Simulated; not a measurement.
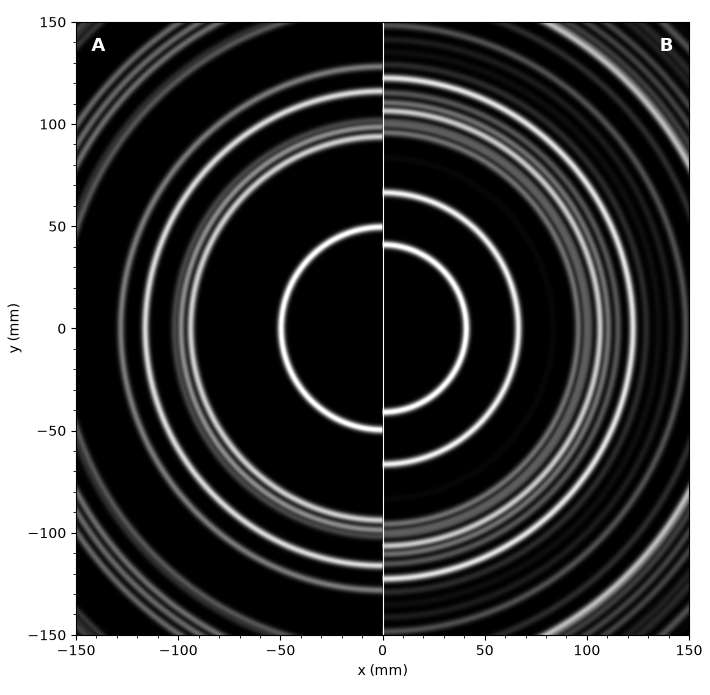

Simulated X-ray powder rings on a flat area detector normal to the beam: λ = 0.7107 Å, sample-to-detector distance 330 mm, axes in mm from the beam centre, for a fine-grained powder without texture. Kinematic intensities with B = 0.5 Å² for all atoms, without absorption; brightness goes as intensity to the power 0.6, clipped at the top. Reflections closer than the ring width show as one ring. The left and right halves show two different samples, each scaled to its strongest ring.

Structure 1:
```cif
data_structure
_symmetry_space_group_name_H-M 'Pmmn:1'
_symmetry_Int_Tables_number 59
_cell_length_a 2.8080
_cell_length_b 4.5740
_cell_length_c 5.7520
_cell_angle_alpha 90.000
_cell_angle_beta 90.000
_cell_angle_gamma 90.000
_cell_volume 73.88
loop_
_atom_site_label
_atom_site_type_symbol
_atom_site_symmetry_multiplicity
_atom_site_Wyckoff_symbol
_atom_site_fract_x
_atom_site_fract_y
_atom_site_fract_z
_atom_site_occupancy
Li1 Li 2 a 0.00000 0.00000 0.11610 1
Mn1 Mn 2 a 0.00000 0.00000 0.63477 1
O1 O 2 b 0.00000 0.50000 0.14230 1
O2 O 2 b 0.00000 0.50000 0.59930 1
```

Structure 2:
```cif
data_structure
_symmetry_space_group_name_H-M 'P 1'
_symmetry_Int_Tables_number 1
_cell_length_a 3.0200
_cell_length_b 3.0200
_cell_length_c 14.3000
_cell_angle_alpha 90.000
_cell_angle_beta 90.000
_cell_angle_gamma 120.000
_cell_volume 112.95
loop_
_atom_site_label
_atom_site_type_symbol
_atom_site_fract_x
_atom_site_fract_y
_atom_site_fract_z
_atom_site_occupancy
Rh1 Rh 0.00000 0.00000 0.00000 1
Li1 Li 0.66667 0.33333 0.83333 1
O1 O 0.33333 0.66667 0.91667 1
O2 O 0.00000 0.00000 0.75000 1
Rh2 Rh 0.66667 0.33333 0.33333 1
Li2 Li 0.33333 0.66667 0.16667 1
O3 O 0.00000 0.00000 0.25000 1
O4 O 0.66667 0.33333 0.08333 1
Rh3 Rh 0.33333 0.66667 0.66667 1
Li3 Li 0.00000 0.00000 0.50000 1
O5 O 0.66667 0.33333 0.58333 1
O6 O 0.33333 0.66667 0.41667 1
```

All cells are input geometries of electronic-structure calculations (not necessarily at equilibrium).

Question: Which structure gives which half?

Answer: Half A is structure 2 (LiRhO2): 003 at 49.6 mm (d = 4.77 Å), 101 at 93.9 mm (d = 2.57 Å), 012 at 98.6 mm (d = 2.46 Å).
Half B is structure 1 (LiMnO2): 001 at 41.0 mm (d = 5.75 Å), 011 at 66.5 mm (d = 3.58 Å), 101 at 95.8 mm (d = 2.52 Å).

Of two timed runs behind this (inputs of 8 atoms), the shorter needed 8.6 s of wall time and the longer 12 s, on 2 threads (processor not recorded). The program was a development build.
